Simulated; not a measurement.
# Geometry relaxation of Ga$_{18}$N$_{17}$ (part 3 of 3)

Ga$_{18}$N$_{17}$ (defect cell, 35 atoms in the cell); DFT PBE, scalar-relativistic, plane waves, PAW, spin-polarised; cutoff 420 eV, 2×2×2 k-mesh, Gaussian smearing of 0.02 eV, collinear spins. The structure derives from a Materials Project entry. It belongs to a series of runs on one base structure; here: V_N, charge +0, atoms relaxed at the host's cell.

## File populations.tsv, continued
```
12	Ga	2_3D	-	4.990740	4.990703
13	Ga	0_4S	-	0.418298	0.417681
13	Ga	1_4P	-	0.714143	0.707922
13	Ga	2_3D	-	4.990022	4.989984
14	Ga	0_4S	-	0.435897	0.419099
14	Ga	1_4P	-	0.710981	0.700182
14	Ga	2_3D	-	4.989885	4.989909
15	Ga	0_4S	-	0.418310	0.417691
15	Ga	1_4P	-	0.714155	0.707937
15	Ga	2_3D	-	4.990023	4.989985
16	Ga	0_4S	-	0.435901	0.419073
16	Ga	1_4P	-	0.711005	0.700179
16	Ga	2_3D	-	4.989883	4.989907
17	Ga	0_4S	-	0.418271	0.417656
17	Ga	1_4P	-	0.714135	0.707914
17	Ga	2_3D	-	4.990020	4.989982
18	N	0_2S	-	0.727311	0.713016
18	N	1_2P	-	2.140907	2.135206
19	N	0_2S	-	0.727348	0.713059
19	N	1_2P	-	2.140852	2.135137
20	N	0_2S	-	0.727362	0.713081
20	N	1_2P	-	2.140827	2.135110
21	N	0_2S	-	0.727358	0.713050
21	N	1_2P	-	2.140860	2.135160
22	N	0_2S	-	0.727335	0.713024
22	N	1_2P	-	2.140895	2.135215
23	N	0_2S	-	0.714129	0.709958
23	N	1_2P	-	2.155140	2.149694
24	N	0_2S	-	0.711382	0.709664
24	N	1_2P	-	2.156316	2.151130
25	N	0_2S	-	0.727306	0.712987
25	N	1_2P	-	2.140939	2.135258
26	N	0_2S	-	0.725235	0.713158
26	N	1_2P	-	2.143044	2.135529
27	N	0_2S	-	0.712011	0.709839
27	N	1_2P	-	2.155361	2.151540
28	N	0_2S	-	0.725206	0.713254
28	N	1_2P	-	2.142868	2.135567
29	N	0_2S	-	0.725219	0.713202
29	N	1_2P	-	2.142964	2.135549
30	N	0_2S	-	0.723091	0.712360
30	N	1_2P	-	2.147280	2.135831
31	N	0_2S	-	0.712042	0.709868
31	N	1_2P	-	2.155324	2.151500
32	N	0_2S	-	0.723070	0.712398
32	N	1_2P	-	2.147176	2.135861
33	N	0_2S	-	0.712050	0.709875
33	N	1_2P	-	2.155317	2.151491
34	N	0_2S	-	0.723083	0.712292
34	N	1_2P	-	2.147423	2.135833
```

## Trajectory as extended XYZ (Å, eV, eV/Å), 4 frames, from step=1 to step=4
```
35
Lattice="4.8275 2.7872 5.2431 -4.8275 2.7872 5.2431 0.0000 -5.5744 5.2431" Properties=species:S:1:pos:R:3:forces:R:3 step=1 energy=-74634.90154
Ga   -0.0418   -1.8700    7.8919    0.5715   0.1420   0.2299
Ga   -1.6092    0.9291    7.8601   -0.0258   0.0576   0.0677
Ga    3.2184   -1.8581    7.8601   -0.0415   0.0156  -0.0875
Ga    1.6092    0.9291    2.6170    0.0398  -0.0108  -0.0528
Ga    1.6092    0.9291    7.8601    0.0306  -0.0556  -0.0362
Ga   -3.2184   -1.8581    7.8601   -0.1191   0.0078  -0.0511
Ga    0.0000    3.7162    7.8601   -0.0216   0.0131  -0.0683
Ga    0.0000   -1.8581    2.6170   -0.0106  -0.0146  -0.0186
Ga   -1.6092    0.9291    2.6170   -0.0263  -0.0745  -0.0483
Ga   -1.6108   -0.9749   10.4601    0.6592   0.3436   0.1100
Ga    1.6092   -0.9291    5.2386   -0.0355  -0.1946   0.0617
Ga    1.6068   -0.9143   10.4701   -0.3261  -0.4358   0.0602
Ga    0.0155    1.8327    5.2293   -0.2536   0.6269   0.1045
Ga    0.0000    1.8581   10.4817   -0.0782  -0.0453   0.0510
Ga    0.0000   -3.7162    5.2386   -0.0228   0.1393  -0.0177
Ga    3.2184    1.8581    5.2386    0.0332   0.0381   0.0670
Ga   -1.6092   -0.9291    5.2386    0.1025  -0.0701  -0.0521
Ga   -3.2184    1.8581    5.2386   -0.0248  -0.0470   0.0602
N    -1.6092    0.9291    9.8354    0.0337  -0.1753  -0.0257
N     3.2184   -1.8581    9.8354   -0.0020  -0.0325  -0.0352
N     1.6092    0.9291    4.5923    0.1870  -0.0643  -0.1212
N     1.6092    0.9291    9.8354   -0.0201   0.1743  -0.0758
N    -3.2184   -1.8581    9.8354   -0.2262  -0.1903  -0.1200
N     0.0000    3.7162    9.8354    0.0117   0.0066  -0.0063
N     0.0000   -1.8581    4.5923   -0.0179   0.0075  -0.0162
N    -1.6092    0.9291    4.5923   -0.0372  -0.0279  -0.0375
N    -1.6092   -0.9291    7.2138   -0.1788   0.0629   0.0040
N    -3.2184    1.8581    7.2138   -0.0055   0.0077  -0.0122
N     1.6092   -0.9291    7.2138   -0.2464  -0.1008   0.2124
N     0.0000   -3.7162    7.2138   -0.0380  -0.0537   0.0877
N     0.0000    1.8581    7.2138    0.0224  -0.0167  -0.0958
N     0.0000    1.8581   12.4569    0.0401   0.0081   0.0189
N    -1.6092   -0.9291   12.4569    0.0021  -0.0856  -0.1202
N     3.2184    1.8581    7.2138    0.0028   0.0112   0.0018
N     1.6092   -0.9291   12.4569    0.0215   0.0332  -0.0381
35
Lattice="4.8275 2.7872 5.2431 -4.8275 2.7872 5.2431 0.0000 -5.5744 5.2431" Properties=species:S:1:pos:R:3:forces:R:3 step=2 energy=-74634.96421
Ga   -0.0229   -1.8643    7.9267    0.3021   0.0728  -0.1139
Ga   -1.6073    0.9318    7.8584   -0.0403   0.0251  -0.0184
Ga    3.2166   -1.8636    7.8554    0.0280   0.0256  -0.0182
Ga    1.6123    0.9309    2.6155   -0.0054  -0.0454  -0.0265
Ga    1.6058    0.9280    7.8601    0.0359   0.0110  -0.0335
Ga   -3.2204   -1.8611    7.8602   -0.0425   0.0204  -0.0308
Ga    0.0005    3.7151    7.8557   -0.0028  -0.0010   0.0537
Ga   -0.0010   -1.8593    2.6163    0.0038   0.0030   0.0202
Ga   -1.6122    0.9273    2.6156   -0.0001  -0.0433  -0.0230
Ga   -1.5653   -0.9744   10.4484    0.1570   0.2629   0.1347
Ga    1.6072   -0.9319    5.2449   -0.1255  -0.0848  -0.0082
Ga    1.5690   -0.9483   10.4584   -0.0055  -0.1293   0.1034
Ga    0.0048    1.8920    5.2138   -0.1200   0.1265   0.1237
Ga   -0.0021    1.8543   10.4832   -0.0029   0.0115   0.0186
Ga    0.0008   -3.7148    5.2431   -0.0033   0.1487  -0.0093
Ga    3.2163    1.8580    5.2392    0.0072  -0.0024   0.0217
Ga   -1.6093   -0.9334    5.2422    0.1314  -0.0639  -0.0083
Ga   -3.2185    1.8574    5.2392   -0.0098  -0.0116   0.0249
N    -1.6085    0.9260    9.8329    0.0628  -0.0950   0.0061
N     3.2125   -1.8579    9.8339    0.0131  -0.0744  -0.0278
N     1.5974    0.9367    4.5945    0.2248  -0.0591  -0.1043
N     1.6053    0.9154    9.8385   -0.0511   0.1789  -0.0845
N    -3.2053   -1.8540    9.8391   -0.1854  -0.1827  -0.1122
N    -0.0009    3.7143    9.8335    0.0052   0.0084   0.0059
N    -0.0007   -1.8589    4.5919   -0.0019  -0.0035  -0.0069
N    -1.6050    0.9319    4.5935   -0.0967  -0.0027  -0.0498
N    -1.6027   -0.9339    7.2242   -0.1381   0.0652   0.0227
N    -3.2192    1.8588    7.2140   -0.0083  -0.0106   0.0004
N     1.6045   -0.9317    7.2240   -0.1415  -0.0865   0.1358
N    -0.0006   -3.7093    7.2249   -0.0190  -0.0591   0.0550
N     0.0004    1.8610    7.2000    0.0044   0.0172   0.0024
N    -0.0006    1.8564   12.4583    0.0110   0.0056  -0.0014
N    -1.6049   -0.9339   12.4435    0.0224  -0.0258  -0.0500
N     3.2163    1.8562    7.2143    0.0134   0.0055   0.0069
N     1.6072   -0.9310   12.4473   -0.0228  -0.0072  -0.0088
35
Lattice="4.8275 2.7872 5.2431 -4.8275 2.7872 5.2431 0.0000 -5.5744 5.2431" Properties=species:S:1:pos:R:3:forces:R:3 step=3 energy=-74634.97971
Ga   -0.0060   -1.8598    7.9156   -0.0212  -0.0082   0.0056
Ga   -1.6100    0.9345    7.8580    0.0072  -0.0016  -0.0105
Ga    3.2199   -1.8636    7.8553    0.0223  -0.0262   0.0242
Ga    1.6141    0.9258    2.6112    0.0093  -0.0021   0.0229
Ga    1.6081    0.9302    7.8554   -0.0135   0.0356   0.0322
Ga   -3.2251   -1.8621    7.8570    0.0004  -0.0127   0.0259
Ga   -0.0002    3.7147    7.8630    0.0050  -0.0019   0.0158
Ga   -0.0008   -1.8599    2.6175    0.0033   0.0024  -0.0416
Ga   -1.6143    0.9244    2.6145   -0.0132   0.0054   0.0224
Ga   -1.5623   -0.9580   10.4531   -0.0188  -0.0362   0.0053
Ga    1.6007   -0.9391    5.2471    0.0394   0.0563  -0.0315
Ga    1.5705   -0.9514   10.4620   -0.0278  -0.0072  -0.0140
Ga   -0.0004    1.9022    5.2159    0.0164   0.0183  -0.0187
Ga   -0.0022    1.8574   10.4845    0.0227   0.0183  -0.0165
Ga   -0.0015   -3.7074    5.2448    0.0153  -0.0744  -0.0064
Ga    3.2189    1.8566    5.2418    0.0039  -0.0145  -0.0203
Ga   -1.6002   -0.9350    5.2441   -0.0670   0.0343   0.0001
Ga   -3.2203    1.8547    5.2419   -0.0046   0.0043  -0.0240
N    -1.6048    0.9247    9.8333   -0.0355  -0.0047   0.0127
N     3.2148   -1.8639    9.8330   -0.0103   0.0486  -0.0012
N     1.6130    0.9300    4.5882   -0.0578  -0.0202   0.0324
N     1.6045    0.9306    9.8321    0.0235  -0.0599   0.0143
N    -3.2190   -1.8656    9.8326    0.0413   0.0659   0.0235
N    -0.0009    3.7150    9.8376   -0.0066  -0.0140  -0.0165
N    -0.0009   -1.8599    4.5901    0.0087  -0.0006   0.0236
N    -1.6118    0.9310    4.5906    0.0393  -0.0083   0.0025
N    -1.6110   -0.9302    7.2286    0.0577  -0.0256  -0.0174
N    -3.2211    1.8559    7.2137   -0.0041  -0.0048   0.0192
N     1.6004   -0.9356    7.2329    0.0052  -0.0037  -0.0483
N    -0.0018   -3.7145    7.2305    0.0063   0.0412  -0.0312
N    -0.0001    1.8633    7.2003   -0.0032  -0.0205   0.0123
N    -0.0012    1.8581   12.4571   -0.0323   0.0065   0.0064
N    -1.6021   -0.9359   12.4405   -0.0183   0.0272   0.0043
N     3.2190    1.8555    7.2142    0.0001  -0.0160   0.0086
N     1.6039   -0.9331   12.4468    0.0070  -0.0013  -0.0159
35
Lattice="4.8275 2.7872 5.2431 -4.8275 2.7872 5.2431 0.0000 -5.5744 5.2431" Properties=species:S:1:pos:R:3:forces:R:3 step=4 energy=-74634.98189
Ga   -0.0024   -1.8600    7.9075    0.0055  -0.0006  -0.0096
Ga   -1.6095    0.9314    7.8577    0.0018   0.0053  -0.0009
Ga    3.2206   -1.8631    7.8575    0.0001  -0.0030   0.0019
Ga    1.6125    0.9257    2.6139    0.0050   0.0008   0.0059
Ga    1.6072    0.9313    7.8577   -0.0011   0.0014   0.0016
Ga   -3.2227   -1.8629    7.8579   -0.0035  -0.0014  -0.0003
Ga   -0.0007    3.7144    7.8655   -0.0022  -0.0019  -0.0061
Ga   -0.0009   -1.8600    2.6156   -0.0002  -0.0006  -0.0041
Ga   -1.6141    0.9257    2.6148   -0.0012  -0.0009  -0.0017
Ga   -1.5636   -0.9572   10.4593    0.0016  -0.0026   0.0065
Ga    1.6018   -0.9350    5.2427   -0.0004   0.0033  -0.0060
Ga    1.5631   -0.9575   10.4610   -0.0029  -0.0003  -0.0003
Ga   -0.0003    1.9085    5.2171    0.0009   0.0046   0.0033
Ga   -0.0008    1.8564   10.4841    0.0016  -0.0023  -0.0014
Ga   -0.0007   -3.7107    5.2422   -0.0022  -0.0018  -0.0055
Ga    3.2180    1.8559    5.2411   -0.0039   0.0017  -0.0025
Ga   -1.6037   -0.9345    5.2419   -0.0028  -0.0019  -0.0053
Ga   -3.2190    1.8562    5.2408   -0.0002   0.0007  -0.0012
N    -1.6059    0.9241    9.8339   -0.0018  -0.0022  -0.0012
N     3.2126   -1.8623    9.8338    0.0018   0.0031   0.0002
N     1.6079    0.9322    4.5906   -0.0011  -0.0019  -0.0016
N     1.6041    0.9234    9.8339    0.0024   0.0017   0.0006
N    -3.2139   -1.8618    9.8340   -0.0011   0.0019  -0.0016
N    -0.0005    3.7143    9.8383    0.0001  -0.0003   0.0011
N    -0.0009   -1.8600    4.5899    0.0000   0.0002   0.0073
N    -1.6088    0.9327    4.5907    0.0004  -0.0033   0.0010
N    -1.6070   -0.9329    7.2259    0.0051  -0.0018   0.0088
N    -3.2203    1.8557    7.2143   -0.0023  -0.0020   0.0024
N     1.6035   -0.9336    7.2270   -0.0008  -0.0013   0.0050
N    -0.0009   -3.7136    7.2263   -0.0013   0.0036   0.0075
N    -0.0012    1.8627    7.2031    0.0028  -0.0010  -0.0008
N    -0.0010    1.8573   12.4578   -0.0012   0.0021   0.0004
N    -1.6041   -0.9344   12.4456   -0.0014   0.0021  -0.0017
N     3.2183    1.8555    7.2148    0.0019  -0.0014  -0.0002
N     1.6030   -0.9342   12.4467    0.0006   0.0004  -0.0014
```

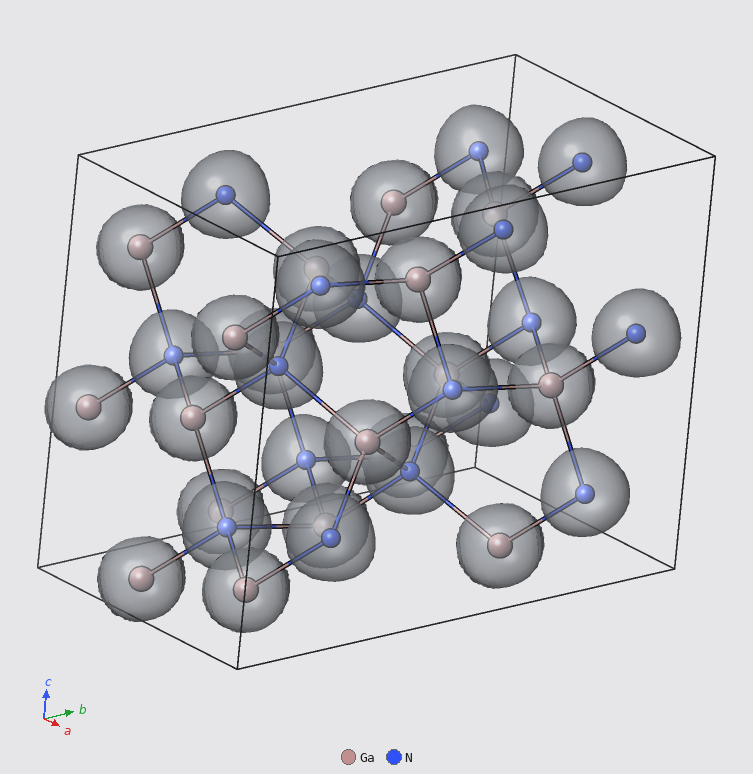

*Isosurface of the valence charge density (pseudo) at 1 e/Å³ (grey), seen slightly off an axis. Sticks mark near contacts. The outline is the calculation cell.*

At this value the density breaks into separate islands; it holds about 70 % of the electrons treated as valence (semicore included). It is pinched off along the Ga–N (1.96 Å) contacts. On the grid the lowest density along these lines, outside the cores, is 0.71 e/Å³ (Ga–N, 1.96 Å). The plotted fields are those of the smooth pseudo-waves, so they aren't physical inside the PAW spheres.

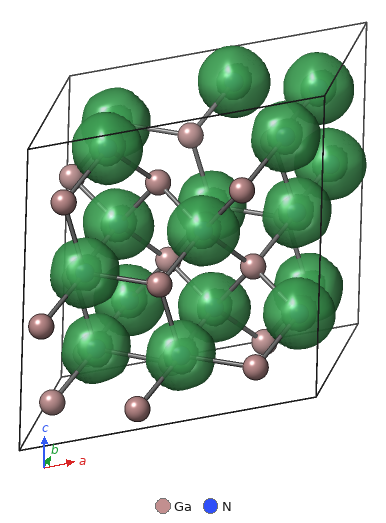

*Isosurface of the ELF at 0.7 (green), seen at an oblique angle. Only the valence region is drawn (cores and ρ < 0.01 e/Å³ removed). Sticks mark near contacts. The outline is the calculation cell.*

Values along some short contacts: Ga–N (1.96 Å): the ELF is about 0.45 at the midpoint.

This output came from the following input.

## The input
```yaml
crystal:
  lattice:
    - [4.8275356946, 2.7871790329, 5.2431089265]
    - [-4.8275356947, 2.7871790328, 5.2431089265]
    - [1.0e-10, -5.5743580657, 5.2431089265]
  atoms:
    - { symbol: Ga, position: [0.3855781892, 0.3942362236, 0.7253742411], spin: 0.25 }
    - { symbol: Ga, position: [0.3886005034, 0.7219338368, 0.3886005034] }
    - { symbol: Ga, position: [0.7219338368, 0.0552671701, 0.7219338368] }
    - { symbol: Ga, position: [0.3886005034, 0.0552671701, 0.0552671701] }
    - { symbol: Ga, position: [0.7219338368, 0.3886005034, 0.3886005034] }
    - { symbol: Ga, position: [0.0552671701, 0.7219338368, 0.7219338368] }
    - { symbol: Ga, position: [0.7219338368, 0.7219338368, 0.0552671701] }
    - { symbol: Ga, position: [0.0552671701, 0.0552671701, 0.3886005034] }
    - { symbol: Ga, position: [0.0552671701, 0.3886005034, 0.0552671701] }
    - { symbol: Ga, position: [0.4398727291, 0.7735518932, 0.7815999498], spin: 0.25 }
    - { symbol: Ga, position: [0.444156059, 0.1108227256, 0.444156059] }
    - { symbol: Ga, position: [0.7773892627, 0.4445456272, 0.774986488], spin: 0.25 }
    - { symbol: Ga, position: [0.4436502092, 0.4404401879, 0.1132684859], spin: 0.25 }
    - { symbol: Ga, position: [0.7774893923, 0.7774893923, 0.444156059] }
    - { symbol: Ga, position: [0.1108227256, 0.1108227256, 0.7774893923] }
    - { symbol: Ga, position: [0.7774893923, 0.1108227256, 0.1108227256] }
    - { symbol: Ga, position: [0.1108227256, 0.444156059, 0.444156059] }
    - { symbol: Ga, position: [0.1108227256, 0.7774893923, 0.1108227256] }
    - { symbol: "N", position: [0.5141772744, 0.8475106077, 0.5141772744] }
    - { symbol: "N", position: [0.8475106077, 0.180843941, 0.8475106077] }
    - { symbol: "N", position: [0.5141772744, 0.180843941, 0.180843941] }
    - { symbol: "N", position: [0.8475106077, 0.5141772744, 0.5141772744] }
    - { symbol: "N", position: [0.180843941, 0.8475106077, 0.8475106077] }
    - { symbol: "N", position: [0.8475106077, 0.8475106077, 0.180843941] }
    - { symbol: "N", position: [0.180843941, 0.180843941, 0.5141772744] }
    - { symbol: "N", position: [0.180843941, 0.5141772744, 0.180843941] }
    - { symbol: "N", position: [0.2363994966, 0.5697328299, 0.5697328299] }
    - { symbol: "N", position: [0.2363994966, 0.9030661632, 0.2363994966] }
    - { symbol: "N", position: [0.5697328299, 0.2363994966, 0.5697328299] }
    - { symbol: "N", position: [0.2363994966, 0.2363994966, 0.9030661632] }
    - { symbol: "N", position: [0.5697328299, 0.5697328299, 0.2363994966] }
    - { symbol: "N", position: [0.9030661632, 0.9030661632, 0.5697328299] }
    - { symbol: "N", position: [0.5697328299, 0.9030661632, 0.9030661632] }
    - { symbol: "N", position: [0.9030661632, 0.2363994966, 0.2363994966] }
    - { symbol: "N", position: [0.9030661632, 0.5697328299, 0.9030661632] }
  host:
    lattice:
      - [3.2183571298, 0.0, 0.0]
      - [-1.6091785649, 2.7871790328, 0.0]
      - [0.0, 0.0, 5.2431089265]
    atoms:
      - { symbol: Ga, position: [0.6666666667, 0.3333333333, 0.4991348436] }
      - { symbol: Ga, position: [0.3333333333, 0.6666666667, 0.9991348436] }
      - { symbol: "N", position: [0.6666666667, 0.3333333333, 0.8758651564] }
      - { symbol: "N", position: [0.3333333333, 0.6666666667, 0.3758651564] }
basis:
  ecutwfc: 420
  xc_grid: 2
kpoints:
  mp_grid: { grid: [2, 2, 2], shift: [0.5, 0.5, 0.5] }
hamiltonian:
  xc: pbe
scf:
  occupations: { method: gaussian, width: 0.02 }
  lower_state_search: "off"
output:
  forces: true
  stress: false
  eigenvalues: true
  populations: true
  charged_corrections:
    defect_position: [0.51417727, 0.51417727, 0.84751061]
    epsilon: [[10.491, 0.0, 0.0], [0.0, 10.491, 0.0], [0.0, 0.0, 11.6882]]
  write_density: true
  write_potential: true
  elf: true
  volumetric_format: npy
magnetization:
  spin_polarized: true
relax:
  adjacent_minimum: "off"
  f_tol: 0.03
  max_steps: 40
```

Launched with:
```bash
dft run input.yaml --threads 8 --pin off --max-ram 16384MiB --backend cpu --events-out ev --progress --plain --runs-dir out
```

## Key numbers

```csv
quantity,value
outcome,converged
electrons treated,319
free energy,−74634.9819 eV
Fermi energy,11.367 eV
gap on the k-point mesh,0.15 eV
net moment of the cell,1.00 μB
integrated absolute moment,1.03 μB
final volume,423.28 Å³
largest force (length of the vector) at the end,0.011 eV/Å
hardware,"8 threads of Arm Neoverse V2, 24 GiB of memory available, shared host"
wall time,78 s (CPU time 9.8 min)
peak memory,3.1 GiB
```
